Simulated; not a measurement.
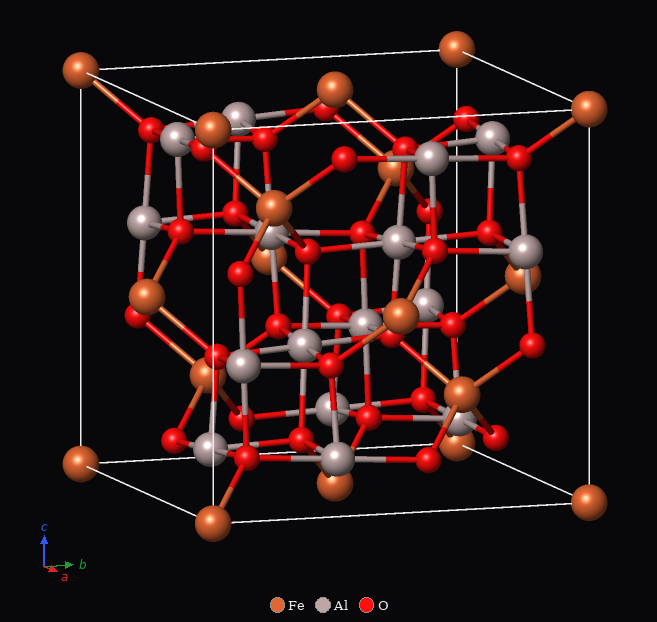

The figure gives a ball-and-stick picture of the atoms, viewed slightly off an axis. Thin lines show the conventional unit cell, with boundary atoms drawn in all their periodic places. Cell: a = 8.06 Å, b = 8.06 Å, c = 8.06 Å, α = 90.00°, β = 90.00°, γ = 90.00°.

The geometry is that of a structure as deposited in the Crystallography Open Database, scaled to 96.4 % of the listed volume, without relaxation. It went into a calculation with the program.

What can be read from this drawing?

The material is Al₂FeO₄. The lattice is face-centred cubic and the space group Fd-3m (No. 227). The arrangement is known as spinel. In the cell are 16 Al, 8 Fe, 32 O, which makes 8 formula units. Fe is linked to four O in a tetrahedral arrangement at about 1.9 Å. The coordination shell of Al holds six O in a distorted octahedral arrangement at about 1.9 Å. Each O atom is coordinated by three Al and one Fe in a distorted tetrahedral arrangement (about 1.9 Å to Al, 1.9 Å to Fe). The bonds build a three-dimensional framework.

Electronic-structure method: DFT, PAW plane waves, PBE. Parameters: a cutoff energy of 420 eV, k-points about 0.27 Å⁻¹ apart, Fermi-Dirac smearing of 0.1 eV, collinear spins.

Which atoms carry magnetic moments in this run, and how do they order?

The state reached is antiferromagnetic. Sizes: Fe 3.1 μB; net moment 0.0 μB in the run's cell of 14 atoms.

Is it conducting or gapped at this level?

No gap: in this calculation bands cross the Fermi level.

What does a Bader analysis give?

Al +2.54 e; Fe +1.32 e; O -1.60 e.

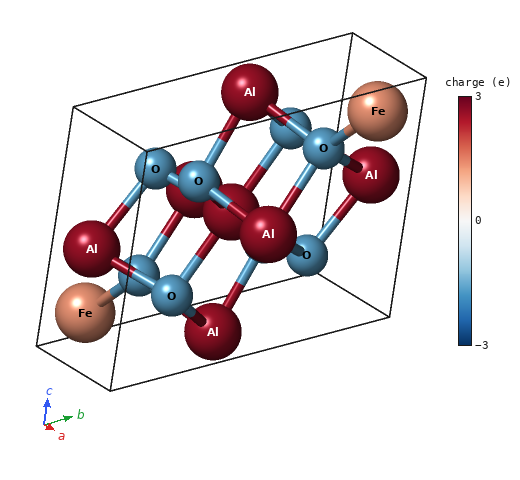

The atoms coloured by those charges. The run's cell of 14 atoms is drawn, so axes and origin can differ from the first picture.

Is the structure relaxed at this level of theory?

No. The largest force is 0.63 eV/Å, on O. The pressure is 11.0 GPa, so the cell would expand.

Time and hardware: the run behind this (14 atoms in its input) took 2.7 min (wall time) on 2 threads (processor not recorded). The program was a development build.
